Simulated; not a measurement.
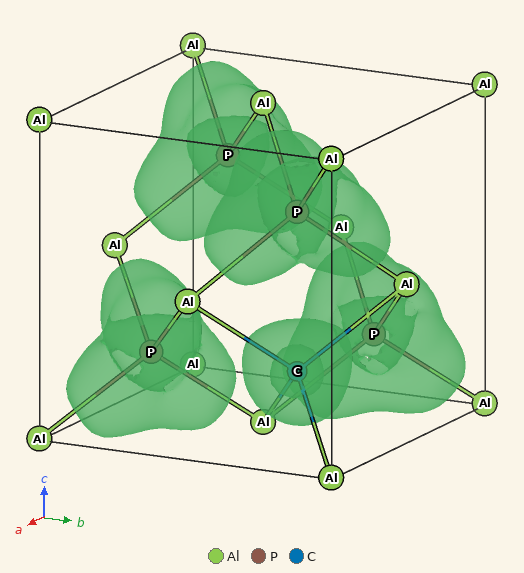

Al₄P₄C (distorted or defective cell). Isosurface of the ELF at 0.7 (green), seen at an oblique angle. Core shells and regions of very low density are left out. Sticks mark near contacts.

Method: DFT PBE, scalar-relativistic, plane waves, PAW.

Core electrons are frozen (PAW), and the valence fields are smoothed inside the atomic spheres.

Input file:

```
crystal:
  lattice:
    - [0.0, -5.5073398843, 0.0]
    - [0.0, 0.0, -5.5073398843]
    - [5.5073398843, 0.0, 0.0]
  atoms:
    - { symbol: Al, position: [0.0, 0.0, 0.0] }
    - { symbol: Al, position: [0.5, 0.0, 0.5] }
    - { symbol: Al, position: [0.0, 0.5, 0.5] }
    - { symbol: Al, position: [0.5, 0.5, 0.0] }
    - { symbol: P, position: [0.75, 0.75, 0.75] }
    - { symbol: P, position: [0.25, 0.75, 0.25] }
    - { symbol: P, position: [0.75, 0.25, 0.25] }
    - { symbol: P, position: [0.25, 0.25, 0.75] }
    - { symbol: C, position: [0.75, 0.75, 0.25] }
  host:
    lattice:
      - [0.0, 2.7536699422, 2.7536699422]
      - [2.7536699422, 0.0, 2.7536699422]
      - [2.7536699422, 2.7536699422, 0.0]
    atoms:
      - { symbol: Al, position: [0.0, 0.0, 0.0] }
      - { symbol: P, position: [0.75, 0.75, 0.75] }
basis:
  ecutwfc: 420
  xc_grid: 2
kpoints:
  mp_grid: { grid: [3, 3, 3], shift: [0.0, 0.0, 0.0] }
hamiltonian:
  xc: pbe
scf:
  occupations: { method: gaussian, width: 0.01 }
output:
  forces: true
  stress: false
  eigenvalues: true
  charged_corrections:
    defect_position: [0.75, 0.75, 0.25]
    epsilon: [[10.3826, 0.0, 0.0], [0.0, 10.3826, 0.0], [0.0, 0.0, 10.3826]]
  write_density: true
  write_potential: true
  elf: true
  volumetric_format: npy
relax:
  adjacent_minimum: "off"
  f_tol: 0.025
  max_steps: 45
```

Run with:

```sh
dft run input.yaml --threads 4 --pin off --max-ram 8192MiB --backend cpu --events-out ev --progress --plain --runs-dir out
```

The fields are those of the relaxed geometry.

Question: Describe the localisation domains.

Answer: The ELF exceeds this value in four regions on P in which the atom's valence shell and bonds are merged and one region wrapped around C (its valence shell), counted in one cell of 9 atoms. Any copies at cell faces, edges or corners count once.

Values along some short contacts:
Al–C (2.35 Å): the ELF peaks at about 0.85 in the valence shell of C, 0.7 Å from its nucleus, and is about 0.60 at the midpoint. Al–P (2.37 Å): the ELF peaks at about 0.95 between the atoms.

Timing: the PBE relaxation behind this (9 atoms in its input) needed 2.1 s of wall time on 4 threads of Arm Neoverse V2, with a peak memory of 0.4 GiB. The machine was shared, so the time is rough. The program was a development build.
